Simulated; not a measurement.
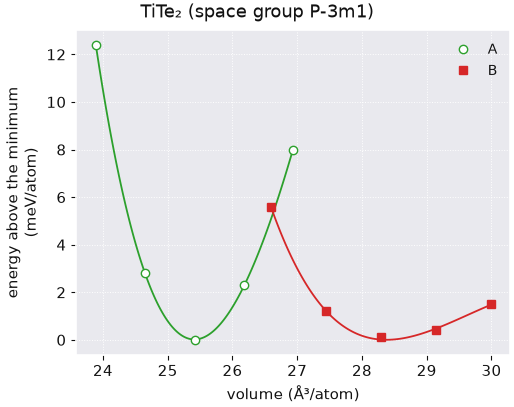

Plotted: energy above the minimum against volume, with one curve for each functional, for TiTe₂ (space group P-3m1). The labels are replaced by letters. In alphabetical order the cases are: PBE; PBEsol.

Computed with an electronic-structure code: third-order Birch-Murnaghan fit to density functional energies at scaled volumes of the given relaxed cell, shape and atoms relaxed at each volume (as far as symmetry leaves them free); energies count from the fitted minimum; plane waves with PAW datasets, Γ-centred k mesh. All runs: no spin polarisation.

wave cutoff 420 eV; k mesh 12×12×8; occupations Gaussian; smearing width 0.1 eV.

Q: Which letter stands for which functional?

A: A: PBEsol; B: PBE.

Note: pressure derivative unusual; weakly bound, no dispersion correction (PBE).

Time and hardware: 10 of the runs behind this (inputs of 3 atoms) took 63 s to 2.1 min of wall time each (median 81 s), on one thread of Arm Neoverse V1 or Intel Xeon Platinum 8375C (Ice Lake). The hosts were shared, so the times are rough. The program was a development build.
